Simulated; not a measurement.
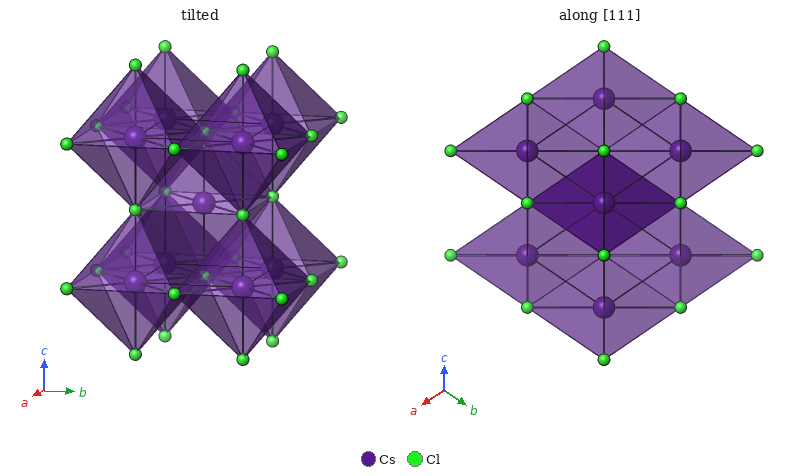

Polyhedral representation of a periodic structure, projected slightly off an axis and along [111]. The conventional unit cell is drawn as a box. Some neighbours outside the box are added. Cell: a = 5.336 Å, b = 5.336 Å, c = 7.020 Å, α = 90.00°, β = 90.00°, γ = 90.00°.

What can be read from this drawing?

The material is CsCl. It takes space group I4/mmm (No. 139) on a body-centred tetragonal lattice. Content of the cell: 2 Cs, 2 Cl (Z = 2). The polyhedra are CsCl6 octahedra; they share corners and edges. Cs is coordinated by six Cl in a distorted octahedral arrangement at about 3.5 to 3.8 Å. Cl is coordinated by six Cs in a distorted octahedral arrangement at about 3.5 to 3.8 Å. The bonds build a three-dimensional framework.

The model was built from a structure as deposited in the Crystallography Open Database. The cell was then strained or its atoms displaced on purpose. It was the input of a calculation with the program.

Run time: the LDA single point behind this (2 atoms in its input) needed 2.7 s of wall time on one thread of Arm Neoverse V2, with a peak memory of 0.32 GiB. The host was shared with other jobs. The program was a development build.
